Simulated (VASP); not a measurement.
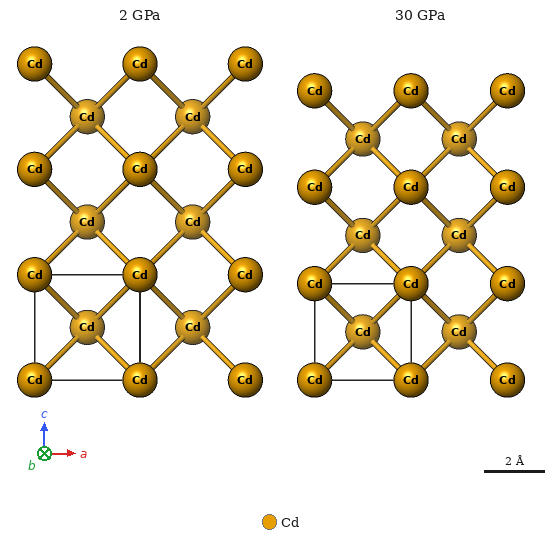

Solid Cd (set up in Im-3m), relaxed (cell and atoms) at several target pressures. The picture shows the first and the last member. Style: ball-and-stick. Shown: the conventional cell (2 times the calculation's cell), repeated 2 × 1 × 3 with one cell outlined, along the b axis. Lengths and directions refer to the drawn axes.

Computed with VASP 6.6.1: PBE, VASP PAW PBE potentials, recommended. (plane-wave cutoff 600 eV; k-point mesh 10 × 10 × 10; occupations fermi-dirac; smearing width 0.05 eV; no spin polarisation)

```tsv
pressure (GPa)	volume (Å³/atom)	a (Å)
2	22.391	3.551
5	?	?
10	19.889	3.414
20	18.260	3.318
30	17.162	3.250
```

### One row is withheld. What does the calculation give there?

A parabola through three neighbouring rows (2, 10, 20) gives, with Lagrange weights, (0.5208)(22.391) + (0.5625)(19.889) + (−0.0833)(18.260) = 21.328 Å³/atom. The calculation gives 21.163 Å³/atom (a = 3.485 Å). The estimate is 0.165 Å³/atom too high. From the first member to the last: Cd–Cd 3.075 → 2.814 Å.

The whole series:

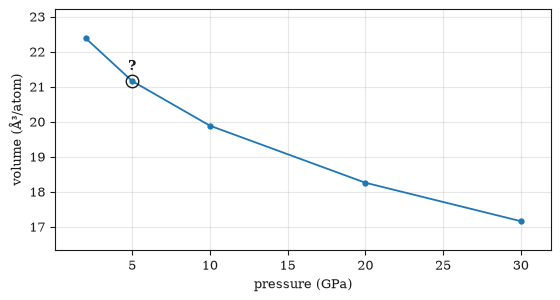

Timing: 5 timed runs behind this (PBE cell relaxation) took 17 to 56 s of wall time each (median 30 s), on one MPI rank of Intel Xeon Platinum 8259CL (Skylake/Cascade Lake). Launch command: `mpirun -np 1 vasp_std > vasp.out`. The hosts were shared with other jobs, which can slow a run.
